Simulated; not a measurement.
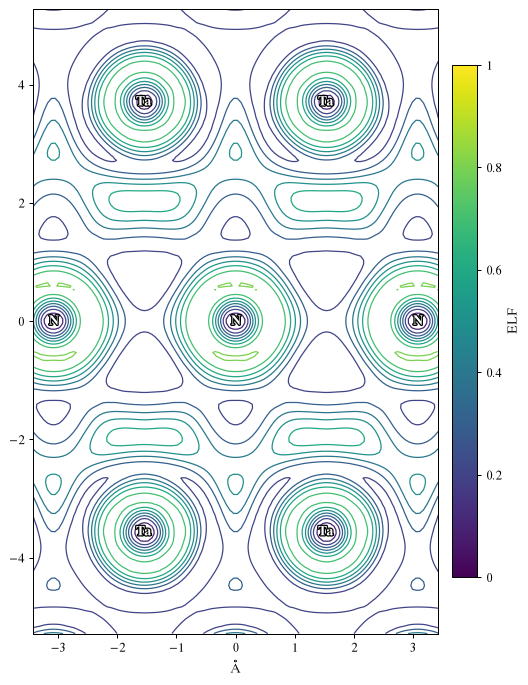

Ta$_{2}$N. Electron localisation function on the (011) plane of the conventional cell.

Space group P-3m1; a cell that goes back to a database of computed crystals (as listed there, or changed since), not necessarily the ambient phase; not relaxed (largest force 1.3 eV/Å); computed pressure about 4 GPa in this cell.

Theory: DFT PBEsol, scalar-relativistic, plane waves, PAW.

Core electrons are frozen (PAW), and the valence fields are smoothed inside the atomic spheres.

What do the fields say about this system?

Answer.
- Atoms in the plane: Ta and N.
- Ta–Ta (3.08 Å): the ELF is about 0.25 at the midpoint (no localised pair shows between them).
- The features right at Ta lie inside the PAW spheres, where the map follows smoothed inner orbitals and isn't to be read closely.

Does the calculation make it a metal, or give it a gap?

Answer. It has no gap at the Fermi level in this calculation; for some compounds with open d or f shells that is a failure of the functional, or of the magnetic order tried, and not a property.

Timing: the PBEsol single point behind this (6 atoms in its input) needed 12 s of wall time on 2 threads of Arm Neoverse V2, with a peak memory of 0.56 GiB. The command was `dft run input.yaml --threads 2 --pin off --max-ram 5120MiB --backend cpu --events-out ev --progress --plain --runs-dir out`. The host was shared with other jobs. The program was a development build.
